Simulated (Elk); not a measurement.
**A series of single points on AgAu**

System: AgAu (R-3m, 2 atoms in the cell).
Method: Kohn-Sham DFT of a periodic cell, PBEsol, APW+lo converged, no spin polarisation (Elk 11.2.3 (patched build)).

The 6 runs differ only in the geometry, by an even scaling of the cell at fixed fractional positions. The structure derives from a Materials Project entry.

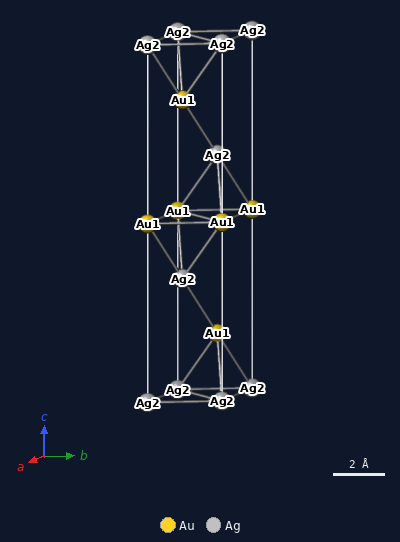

Figure 1. The structure of run 4 (ball-and-stick view of the cell 3 times as large as that of the calculation, set on its symmetry axes, seen slightly off an axis; atoms are numbered from 1 in the order of the input). An atom can appear more than once, as a periodic image.

### The input (elk.in) of run 4
```
tasks
  0

xctype
  22

rgkmax
  10.0

gmaxvr
  20.0

lmaxapw
  10

lmaxo
  10

nrmtscf
  1.5

nxlo
  2

lorbcnd
  .true.

nempty
  8

epspot
  1e-06

epsengy
  1e-05

maxscl
  120

stype
  3

swidth
  0.001837466

tforce
  .true.

sppath
  './'

avec
  2.77268373991 1.60080970353 8.99882051246
  -2.77268373991 1.60080970353 8.99882051246
  0.00000000000 -3.20161940725 8.99882051246

atoms
  2
  'Au.in'
  1
  0.5000000000 0.5000000000 0.5000000000   0.000 0.000 0.000
  'Ag.in'
  1
  0.0000000000 0.0000000000 0.0000000000   0.000 0.000 0.000

ngridk
  11 11 11
```

### Species file Au.in of run 4
```
 'Au'                                       : spsymb
 'gold'                                     : spname
  -79.0000                                  : spzn
   359048.0562                              : spmass
  0.225018E-06    2.5800    44.0868    700    : rminsp, rmt, rmaxsp, nrmt
  22                                        : nstsp
   1   0   1   2.00000  T                   : nsp, lsp, ksp, occsp, spcore
   2   0   1   2.00000  T
   2   1   1   2.00000  T
   2   1   2   4.00000  T
   3   0   1   2.00000  T
   3   1   1   2.00000  T
   3   1   2   4.00000  T
   3   2   2   4.00000  T
   3   2   3   6.00000  T
   4   0   1   2.00000  T
   4   1   1   2.00000  T
   4   1   2   4.00000  T
   4   2   2   4.00000  T
   4   2   3   6.00000  T
   4   3   3   6.00000  F
   4   3   4   8.00000  F
   5   0   1   2.00000  T
   5   1   1   2.00000  F
   5   1   2   4.00000  F
   5   2   2   4.00000  F
   5   2   3   6.00000  F
   6   0   1   1.00000  F
   1                                        : apword
    0.1500   0  F                           : apwe0, apwdm, apwve
   0                                        : nlx
   7                                        : nlorb
   0   2                                    : lorbl, lorbord
    0.1500   0  F                           : lorbe0, lorbdm, lorbve
    0.1500   1  F
   1   2                                    : lorbl, lorbord
    0.1500   0  F                           : lorbe0, lorbdm, lorbve
    0.1500   1  F
   2   2                                    : lorbl, lorbord
    0.1500   0  F                           : lorbe0, lorbdm, lorbve
    0.1500   1  F
   3   2                                    : lorbl, lorbord
    0.1500   0  F                           : lorbe0, lorbdm, lorbve
    0.1500   1  F
   3   2                                    : lorbl, lorbord
    0.1500   0  F                           : lorbe0, lorbdm, lorbve
   -2.9275   0  T
   1   2                                    : lorbl, lorbord
    0.1500   0  F                           : lorbe0, lorbdm, lorbve
   -2.0422   0  T
   2   2                                    : lorbl, lorbord
    0.1500   0  F                           : lorbe0, lorbdm, lorbve
   -0.2406   0  T
```

### Species file Ag.in of run 4
```
 'Ag'                                       : spsymb
 'silver'                                   : spname
  -47.0000                                  : spzn
   196631.6998                              : spmass
  0.291730E-06    2.4000    45.2731    600    : rminsp, rmt, rmaxsp, nrmt
  15                                        : nstsp
   1   0   1   2.00000  T                   : nsp, lsp, ksp, occsp, spcore
   2   0   1   2.00000  T
   2   1   1   2.00000  T
   2   1   2   4.00000  T
   3   0   1   2.00000  T
   3   1   1   2.00000  T
   3   1   2   4.00000  T
   3   2   2   4.00000  T
   3   2   3   6.00000  T
   4   0   1   2.00000  F
   4   1   1   2.00000  F
   4   1   2   4.00000  F
   4   2   2   4.00000  F
   4   2   3   6.00000  F
   5   0   1   1.00000  F
   1                                        : apword
    0.1500   0  F                           : apwe0, apwdm, apwve
   0                                        : nlx
   6                                        : nlorb
   0   2                                    : lorbl, lorbord
    0.1500   0  F                           : lorbe0, lorbdm, lorbve
    0.1500   1  F
   1   2                                    : lorbl, lorbord
    0.1500   0  F                           : lorbe0, lorbdm, lorbve
    0.1500   1  F
   2   2                                    : lorbl, lorbord
    0.1500   0  F                           : lorbe0, lorbdm, lorbve
    0.1500   1  F
   0   2                                    : lorbl, lorbord
    0.1500   0  F                           : lorbe0, lorbdm, lorbve
   -3.4920   0  T
   1   2                                    : lorbl, lorbord
    0.1500   0  F                           : lorbe0, lorbdm, lorbve
   -2.0961   0  T
   2   2                                    : lorbl, lorbord
    0.1500   0  F                           : lorbe0, lorbdm, lorbve
   -0.2735   0  T
```

Command:
```bash
OMP_NUM_THREADS=2 elk
```

Lattice vectors (Å) and fractional positions of run 4:
```
   1.467241    0.847112    4.761971
  -1.467241    0.847112    4.761971
   0.000000   -1.694224    4.761971
Au  0.500000  0.500000  0.500000
Ag  0.000000  0.000000  0.000000
```

Run 5 has the same physical settings and fractional positions; its lattice vectors (Å) are:
```
   1.476769    0.852613    4.792893
  -1.476769    0.852613    4.792893
   0.000000   -1.705226    4.792893
```

### Results, with one run withheld

| run | volume per atom (Å³) | free energy per atom, from the lowest run given (meV) |
| --- | --- | --- |
| 1 | 16.364 | 5.01 |
| 2 | 16.712 | 0.00 |
| 3 | 17.060 | 1.79 |
| 4 | 17.756 | 22.39 |
| 5 | 18.104 | ? |
| 6 | 18.453 | 60.77 |

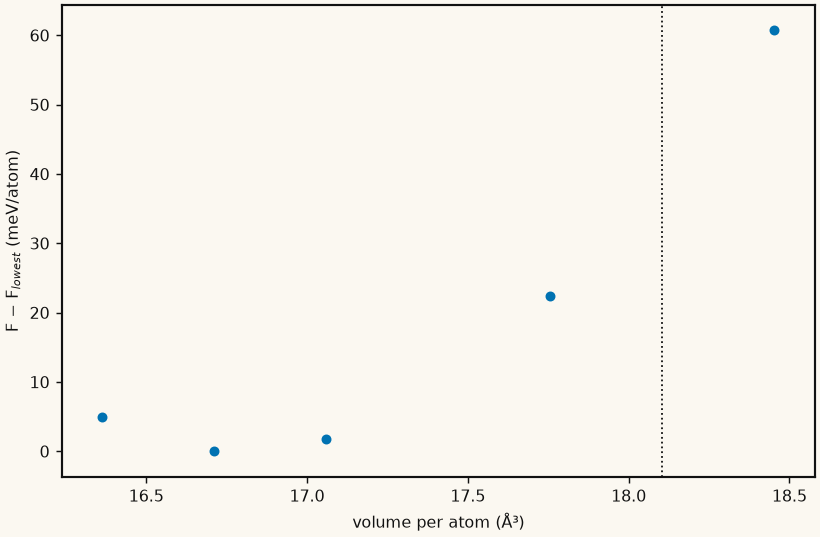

Figure 2. Free energy per atom of the runs given; the dotted line marks run 5.

What should run 5 give?

A cubic polynomial in V^(−2/3) (the Birch–Murnaghan form), fitted to the 5 runs given, misses them by at most 0.01 meV per atom. With x = V^(−2/3) − 0.14983 Å⁻², it reads F = 5.1746 − 3919.9 x + 7.0634e+05 x² + 4.7675e+06 x³ (meV per atom). At run 5 it gives 39.65 meV per atom, and the run itself gives 39.65. The fit has its minimum at 16.787 Å³ per atom, where V d²F/dV² gives 147 GPa. Cell shape and fractional positions are held, so this is the stiffness under even scaling; the relaxed bulk modulus wasn't computed.

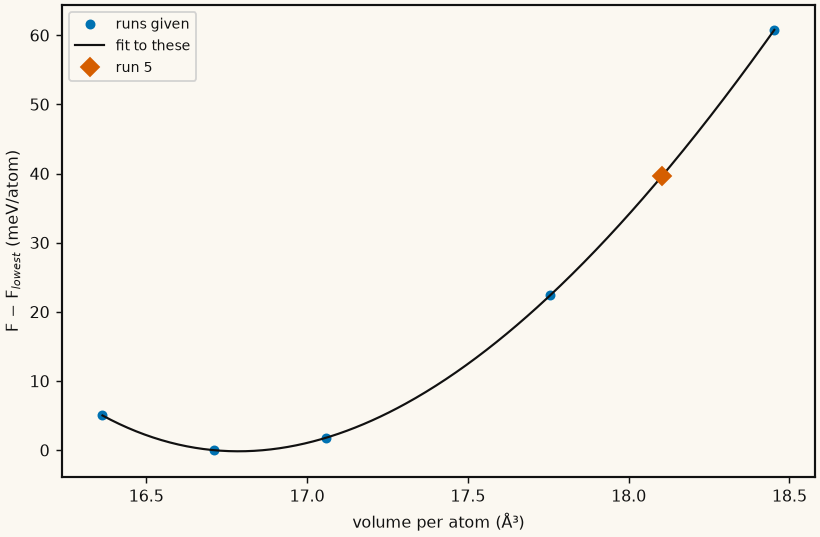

Figure 3. The fit and the withheld run.

### End of the output (run 5)
```
[...]
 core                        :    76.00000000
 valence                     :    50.00000000
 interstitial                :    2.942305531
 muffin-tins (core leakage)
  species : 1 (Au)
   atom 1                    :    77.60139440     (  0.3179323567E-03)
  species : 2 (Ag)
   atom 1                    :    45.45630007     ( -0.1122503676E-05)
 total in muffin-tins        :    123.0576945
 total calculated charge     :    125.9996863
 total charge                :    126.0000000
 error                       :   0.3137157223E-03

┌──────────────────────────────┐
│ Self-consistent loop stopped │
└──────────────────────────────┘

Warning : core states of species 1 leak from the muffin-tin :   0.3179323567E-03

Wrote STATE.OUT

Warning : forces can be off the total's slope at a low rgkmax or by a GGA

Forces :
 species :    1 (Au)
  atom :    1
   Hellmann-Feynman          :     0.00000000   -0.00000000    0.00000000
   IBS                       :     0.00000000    0.00000000    0.00000000
   total force               :     0.00000000   -0.00000000    0.00000000
   total magnitude           :     0.00000000
 species :    2 (Ag)
  atom :    1
   Hellmann-Feynman          :     0.00000000    0.00000000    0.00000000
   IBS                       :     0.00000000    0.00000000   -0.00000000
   total force               :     0.00000000    0.00000000   -0.00000000
   total magnitude           :     0.00000000
```

The program warns: core states of species 1 leak from the muffin-tin; forces can be off the total's slope: 2 to 8 per cent in diamond at rgkmax 7 and under, 4e-4 Ha/bohr in iron by PBE: check them with a larger rgkmax. Spin–orbit coupling is left out, which matters for Au.

Cost: 6 timed runs behind this (PBEsol equation of state; inputs of 2 atoms) needed 3.8 to 4.3 min of wall time each (median 4.1 min), on 2 threads of Arm Neoverse V2. The hosts were shared with other jobs, which can slow a run.
